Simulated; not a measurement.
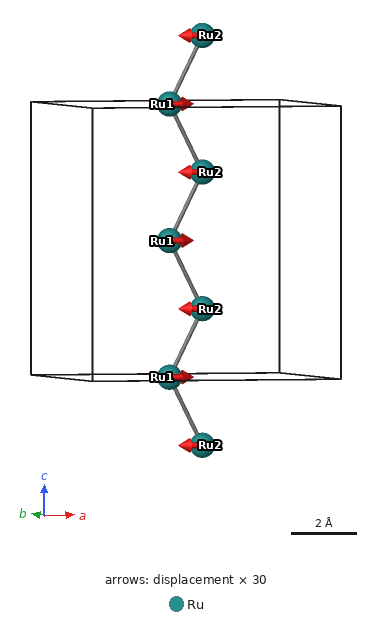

A relaxation of a wire of composition Ru. The starting structure is drawn; red arrows show the displacements (the part carried along by the change of the cell is left out), 30 times their true length.

Style: ball-and-stick. Shown: the 2 repeat of the cell, with the vacuum cut short, from a free direction.

Case: zigzag chain of atoms.

All numbers below come from DFT PBEsol, scalar-relativistic, plane waves, PAW.

Input file:
```yaml
crystal:
  lattice:
    - [10.1, 0.0, 0.0]
    - [0.0, 9.3, 0.0]
    - [0.0, 0.0, 4.2649058179]
  atoms:
    - { symbol: Ru, position: [0.4472165122, 0.5, 0.0], spin: 1.5 }
    - { symbol: Ru, position: [0.5527834878, 0.5, 0.5], spin: 1.5 }
basis:
  ecutwfc: 420
kpoints:
  mp_grid: { grid: [1, 1, 15] }
hamiltonian:
  xc: pbesol
scf:
  occupations: { method: gaussian, width: 0.05 }
output:
  forces: true
  stress: true
  eigenvalues: true
  populations: true
  write_density: true
  write_potential: true
  elf: true
  volumetric_format: npy
magnetization:
  spin_polarized: true
relax:
  adjacent_minimum: "off"
  f_tol: 0.01
  max_steps: 45
  cell: { fix: [a, b, alpha, beta, gamma], stress_tol: 0.03 }
```

Launched with:
```bash
dft run input.yaml --threads 2 --pin off --max-ram 5120MiB --backend cpu --events-out ev --progress --plain --runs-dir out
```

### What did the optimiser do to the structure, and how much energy did it gain?

After 6 accepted moves (8 points after the start) the energy has fallen by 1.002 eV per cell of the calculation. The largest force component goes from 2.7 to 0.0046 eV/Å. The line search rejected the trial step at point 6 of the run, counted from 0. The SCF was repeated once at an unchanged geometry on a basis and grid sized afresh for the cell, which shifted the energy by 2.3 meV per cell of the calculation at most. The largest moves relative to the structure's centre, 0.027 Å, are those of Ru1 and Ru2. Along the periodic axis the drawn cell goes c 8.530 → 7.595 Å (−11.0 %). Among the contacts that change: Ru1–Ru2 2.384 → 2.152 Å. Bond angles that change, for instance: Ru2–Ru1–Ru2 126.9° → 123.8°. The program noted that the starting moments weren't kept. The run took 2.1 min on 2 threads of Arm Neoverse N1 (shared host), peak memory 0.61 GiB.

Limits of the set-up: the k-point mesh may be coarse for a cell with partly filled bands.
